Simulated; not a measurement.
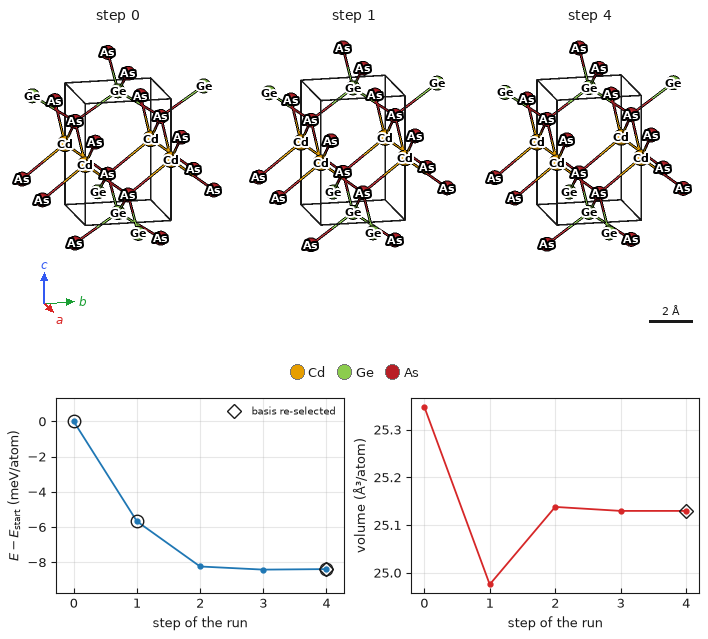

Frames of a relaxation of crystalline CdGeAs$_{2}$ (a generated structure, set up in P-4m2), marked on the history of the run. The picture is a ball-and-stick view of the cell of the calculation, seen slightly off an axis.

Case: Ga → Ge, In → Cd on all its sites, cell and atoms relaxed.

Computed with DFT PBEsol, scalar-relativistic, plane waves, PAW. Settings: plane-wave cutoff 420 eV; k-point mesh 10 × 10 × 8; occupations gaussian; smearing width 0.1 eV; no spin polarisation; cell and atoms relaxed; force threshold 0.01 eV/Å; at most 60 steps.

### What happens along the run?

The energy falls by 8.4 meV per atom in 3 accepted moves (4 points after the start). Largest force component: 0.42 eV/Å at the start, 0.0041 eV/Å at the end. Pressure: −0.40 GPa at the start and −0.02 GPa at the end. At 1 point the geometry stayed and the basis and grid were re-selected for the new cell (energy shift of less than 0.05 meV per atom at most each time). The largest moves relative to the cell, 0.032 Å, are those of As atoms. Cd and Ge stay in place. The volume changes by −0.9 %, with a = b 4.144 → 4.074 Å (−1.7 %), c 5.904 → 6.058 Å (+2.6 %). Some distances before and after: As–Cd 2.613 → 2.591 Å, As–Ge 2.478 → 2.487 Å. Bond angles that change, for instance: Ge–As–Ge 113.5° → 110.0°, As–Ge–As 113.5° → 110.0°. The space group stays P-4m2 (No. 115). Cost: 90 s on 1 thread of Intel(R) Xeon(R) 6975P-C (Granite Rapids) (shared host), peak memory 0.64 GiB. Energy changes below include the shifts from bases selected anew. From step 0 to 1: As atoms move most (0.06 Å), volume −1.5 %, energy −5.7 meV per atom. From step 1 to 4: As atoms move most (0.03 Å), volume +0.6 %, energy −2.7 meV per atom.

```tsv
step	E − E(0), meV/atom	largest force component, eV/Å	pressure, GPa	volume, Å³/atom	note
0	0.00	0.4201	-0.40	25.348	
1	-5.67	0.3439	0.39	24.976	
2	-8.24	0.0120	-0.02	25.138	
3	-8.41	0.0041	-0.02	25.130	
4	-8.38	0.0041	-0.02	25.130	same geometry, new basis
```
